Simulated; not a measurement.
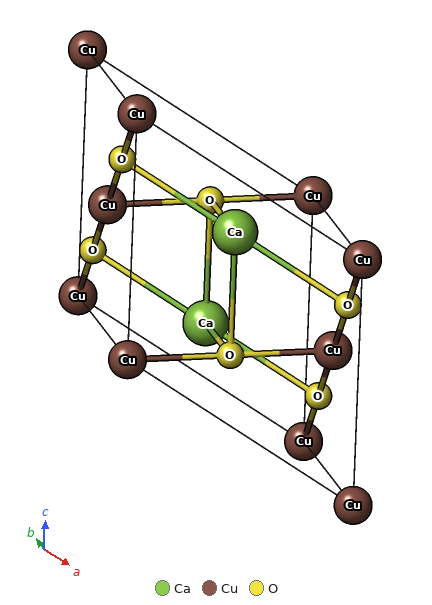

A ball-and-stick rendering, viewed slightly off an axis. The box is the cell (the run's own, in a reduced setting); atoms on or close to its faces, edges and corners are drawn wherever they repeat.

```xyz
8
Lattice="3.9586 0.0000 3.2617 0.0000 -3.9586 -3.2617 0.0000 3.9586 -3.2617" Properties=species:S:1:pos:R:3 pbc="T T T"
Ca    1.9793   -1.9793   -1.6309
Ca    1.9793    1.9793   -1.6309
Cu    0.0000    0.0000    0.0000
Cu    0.0000    0.0000   -3.2617
O     0.0000   -1.9793   -3.2617
O     0.0000    1.9793   -3.2617
O     1.9793    0.0000    0.0000
O     1.9793    0.0000   -3.2617
```

Level of theory and settings: DFT, PAW plane waves, r2SCAN+U, plane waves up to 500 eV, k-points about 0.30 Å⁻¹ apart, Fermi-Dirac smearing of 0.1 eV, U_eff = 4.64 eV on Cu d, collinear spins.

Question: What does the calculation find for the magnetism?

Answer: In the lowest state found: antiferromagnetic (within this cell). Site moments: 1 Cu +0.6 μB and 1 Cu −0.6 μB. The net spin moment of the whole cell is 0.0 μB.

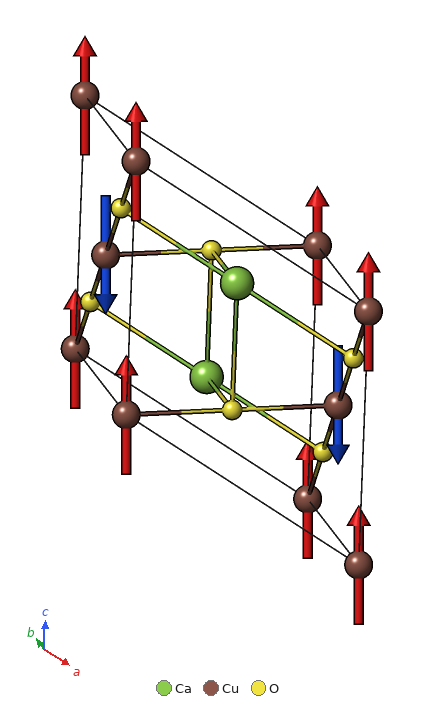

Arrows are the site magnetic moments above 0.25 μB (those induced on non-metal atoms are left out); longer means larger, and red and blue are up and down (without spin-orbit coupling the axis itself is arbitrary).

The model is an entry, possibly a prediction, of the Crystallography Open Database, scaled to 104.8 % of the listed volume; its atoms and cell weren't optimised. A calculation with the program used it as input.

At this level of theory the cell isn't at rest (stretched, at -10 GPa), so its distances can differ from those at equilibrium, the more so the softer the solid, and its magnetic state may change on relaxation.

The run behind this (8 atoms in its input) needed 76 s of wall time on one thread (processor not recorded). The program was a development build.
